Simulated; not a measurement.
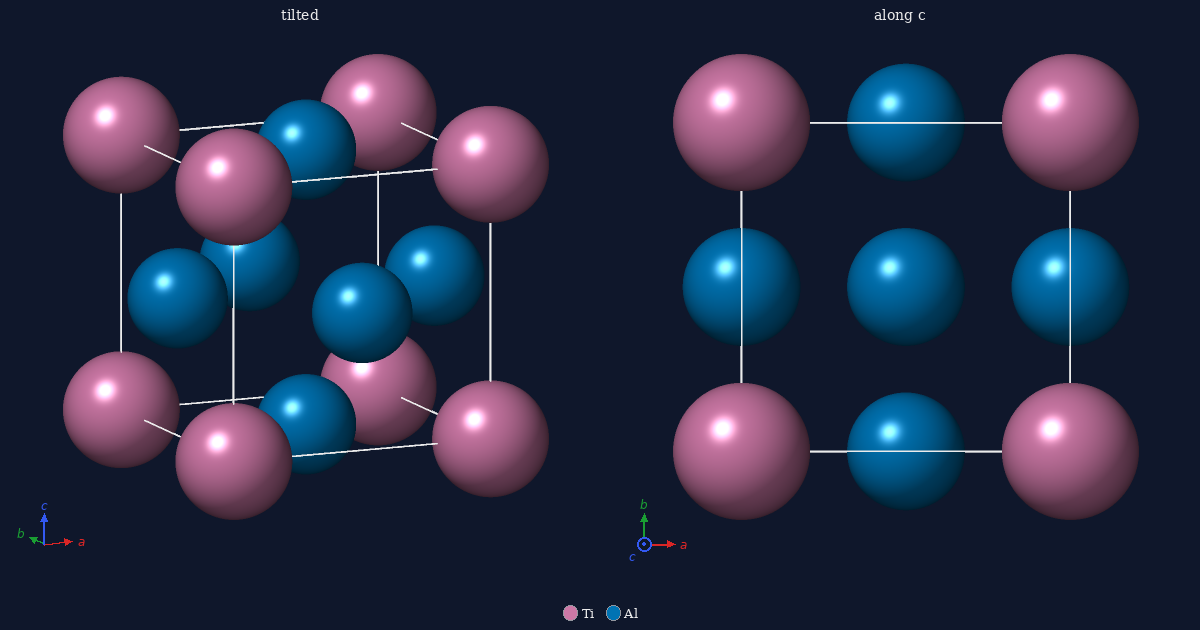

An orthographic spheres-only view of the structure, slightly off an axis and along the c axis. The edges of the conventional unit cell are marked. Cell: a = 3.98 Å, b = 3.98 Å, c = 3.98 Å, α = 90.00°, β = 90.00°, γ = 90.00°.

Its origin is a structure listed in the Materials Project. Earlier steps of the study may have refined or changed the cell and positions. A calculation with the program used it as input.

**Caption:**

Chemical formula TiAl$_{3}$. It belongs to space group Pm-3m (No. 221) and has a primitive cubic lattice. This arrangement goes by the name Cu₃Au (L1₂) type. It has 4 atoms to the cell (1 Ti, 3 Al). Ti is coordinated by twelve Al in a cuboctahedral arrangement at about 2.8 Å. Al bonds to eight Al and four Ti in a cuboctahedral arrangement (about 2.8 Å to Al, 2.8 Å to Ti).

Results below were computed with DFT PBE, scalar-relativistic, plane waves, PAW; the settings were plane waves up to 420 eV, Brillouin-zone sampling on a 10×10×10 mesh, Gaussian smearing of 0.1 eV, no spin polarisation.

**What does the calculation say: metal or gapped?**

No gap: in this calculation bands cross the Fermi level.

**Predict the Bader charges.**

Ti +0.79 e; Al -0.26 e.

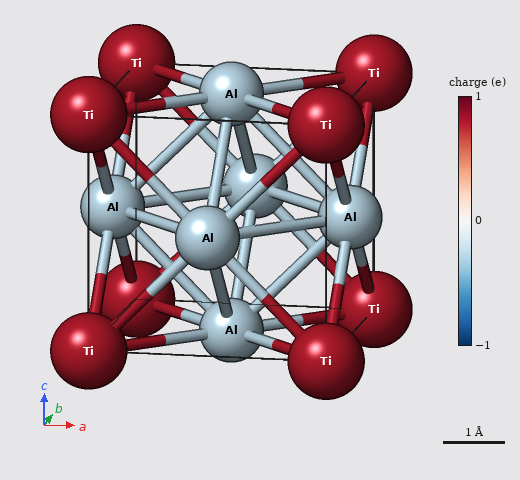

The atoms coloured by those charges. The run's cell of 4 atoms is drawn.

**Does the calculation find this structure at rest?**

Yes. All forces vanish to within 0.01 eV/Å. The pressure is 0.0 GPa, close to zero.

Timing: the PBE single point behind this (4 atoms in its input) took 21 s (wall time) on one thread of Arm Neoverse V2. Launch command: `dft run input.yaml --threads 1 --pin off --max-ram 2560MiB --backend cpu --events-out ev --progress --plain --runs-dir out`. The host was shared, and the program was a development build.
